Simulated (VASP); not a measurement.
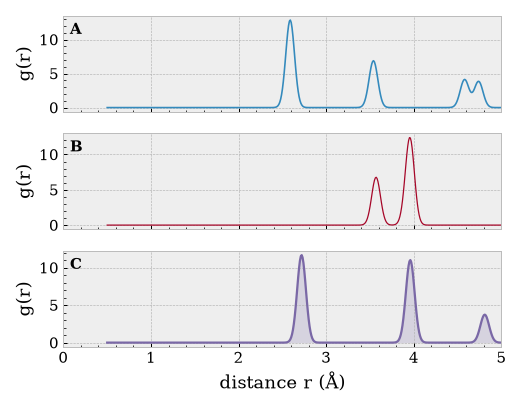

Element-resolved g(r), computed from the atomic positions of TePt, each distance broadened by a Gaussian of σ = 0.05 Å. Basis of the simulation: an entry of the Crystallography Open Database, as set up for an electronic-structure calculation.

```xyz
12
Lattice="3.9631 0.0000 0.0000 -1.9816 3.4322 0.0000 0.0000 0.0000 19.9831" Properties=species:S:1:pos:R:3 pbc="T T T"
Pt    0.0000    2.2881   15.9132
Pt    0.0000    0.0000   17.3920
Te    1.9816    1.1441   14.6942
Te    1.9816    1.1441   18.6109
Pt    0.0000    0.0000    2.5911
Pt    1.9816    1.1441    4.0699
Te    0.0000    2.2881    1.3722
Te    0.0000    2.2881    5.2889
Pt    1.9816    1.1441    9.2522
Pt    0.0000    2.2881   10.7309
Te    0.0000    0.0000    8.0332
Te    0.0000    0.0000   11.9499
```

The panels are unlabelled. Name the pair for each.

panel A is Pt–Te (first distance 2.59 Å); panel B is Te–Te (first distance 3.57 Å); panel C is Pt–Pt (first distance 2.72 Å).

Give the first two coordination shells of each pair (distances closer than 0.12 Å counted as one shell; neighbours averaged over all atoms of the first element).

```csv
pair,first shell (Å),neighbours in it,second shell (Å),neighbours in the second
Pt–Te,2.59,3 Te per Pt,3.54,3
Te–Te,3.57,3 Te per Te,3.92–3.96,7
Pt–Pt,2.72,3 Pt per Pt,3.96,6
```

Run time: the PBE single point behind this (4 atoms in its input) needed 4.8 min of wall time on one MPI rank of Intel Xeon 6975P-C (Granite Rapids). The command was `mpirun -np 1 vasp_std > vasp.out`. The host was shared, so the time is rough.
